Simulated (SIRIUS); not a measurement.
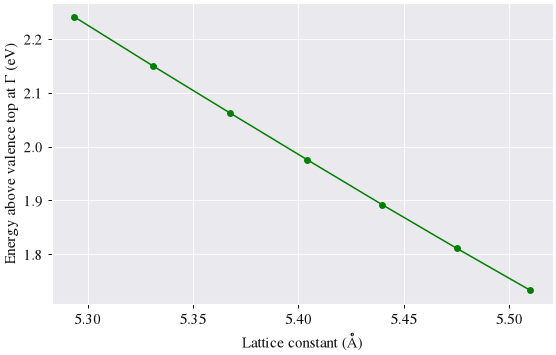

Lowest conduction level at Γ, counted from the valence-band top at Γ.

System: zincblende ZnS, space group F-43m, 2 atoms in the primitive cell. The cell is scaled uniformly. Level of theory: PBEsol, PseudoDojo 0.4.1 PBEsol standard (scalar relativistic), no spin polarisation, no spin-orbit coupling, 9×9×9 k mesh, 1152 eV cutoff; code SIRIUS.

Q: How does this level move from a = 5.294 Å to a = 5.510 Å?

A: Γ falls by 0.51 eV.

Q: What is the deformation potential dE/d ln V?

A: A straight line against ln V has a slope of −4.2 eV at Γ.

The values:
| cell | Γ (eV) | pressure (GPa) |
| --- | --- | --- |
| a = 5.294 Å | 2.24 | 2.9 |
| a = 5.331 Å | 2.15 | 1.1 |
| a = 5.368 Å | 2.06 | −0.6 |
| a = 5.404 Å | 1.98 | −2.0 |
| a = 5.440 Å | 1.89 | −3.3 |
| a = 5.475 Å | 1.81 | −4.5 |
| a = 5.510 Å | 1.73 | −5.6 |

LDA, GGA and most meta-GGA functionals understate gaps.

Run times: 7 timed runs behind this (PBEsol single point; inputs of 2 atoms) took 48 to 53 s of wall time each (median 51 s), on one thread of Arm Neoverse V2. The hosts were shared with other jobs.
